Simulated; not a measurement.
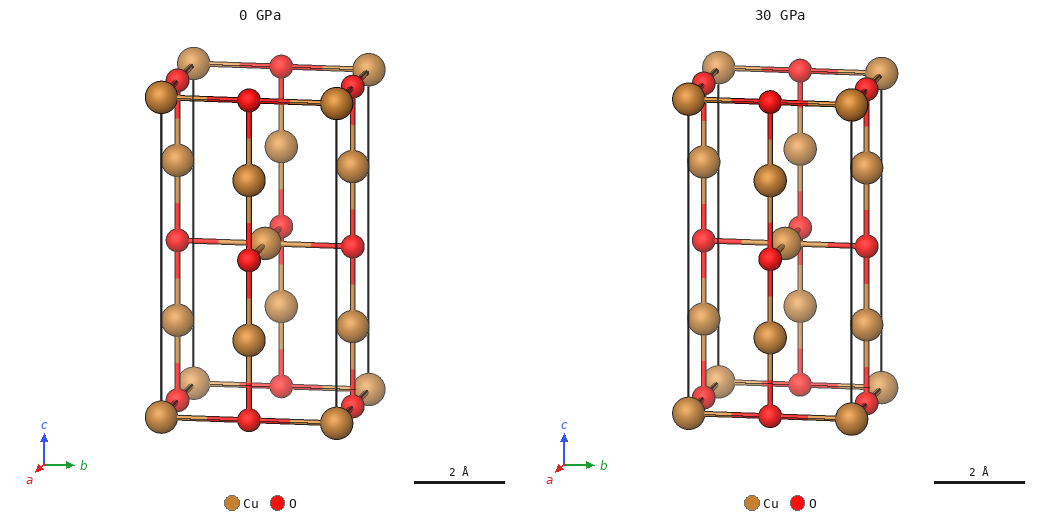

Cu₃O₂, space group I4/mmm (No. 139), relaxed (cell and atoms) under a series of hydrostatic pressures; the conventional cell is drawn at the lowest and the highest, to one scale (sticks follow a distance rule). The start was a structure listed in the Materials Project. It needn't be the stable form of this composition.

Alike in all runs: unnamed code; functional PBEsol; potentials built-in PAW; cutoff 420 eV; k mesh 9 × 9 × 9 on the run's cell of 5 atoms; occupations fermi-dirac, width 0.05 eV; no spin polarisation; no spin-orbit coupling.

| pressure (GPa) | volume (Å³/atom) | a (Å) | c (Å) |
| --- | --- | --- | --- |
| 0.0 | 11.442 | 3.970 | 7.261 |
| 2.0 | ? | ? | ? |
| 5.0 | 11.009 | 3.899 | 7.241 |
| 10.0 | 10.663 | 3.843 | 7.220 |
| 20.0 | 10.124 | 3.756 | 7.175 |
| 30.0 | 9.714 | 3.690 | 7.133 |

### What equation of state do the given rows imply, and what volume does it predict for the missing row?

The fit gives V0 = 11.44 Å³/atom, B0 = 117 GPa and B0′ = 5.5, which puts the volume at 2.0 GPa at 11.26 Å³/atom. The run gave volume 11.256 Å³/atom; a 3.939 Å; c 7.254 Å.

### Which axis yields most up to 30 GPa?

The a axis: a −7.0 %, c −1.8 %, against −15.1 % in volume.

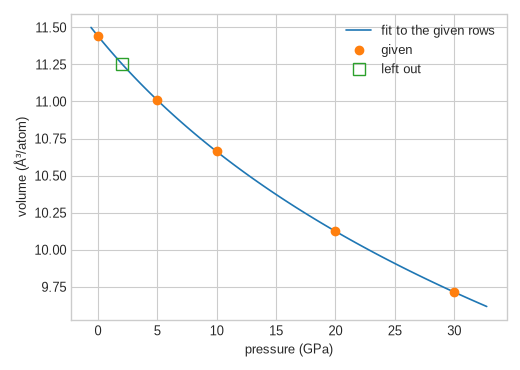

Volume against pressure, with the fit. The structure was kept in its own symmetry, so a change to another phase within this range wouldn't be seen.

Caveat: the plane-wave basis is chosen anew once the cell has moved, so the energies of steps on either side of that aren't comparable; an odd number of electrons without spin polarisation forces a metal, and a magnetic or distorted state may lie lower; the run has no spin polarisation, which matters if the crystal is magnetic.

Run times: 6 timed runs behind this (PBEsol cell relaxation; inputs of 5 atoms) needed 12 to 14 s of wall time each (median 13 s), on 2 threads of AMD EPYC 9R45 (Zen 5). Launch command: `dft run input.yaml --threads 2 --pin off --max-ram 5632MiB --backend cpu --events-out ev --progress --plain --runs-dir out`. The hosts were shared, and the program was a development build.
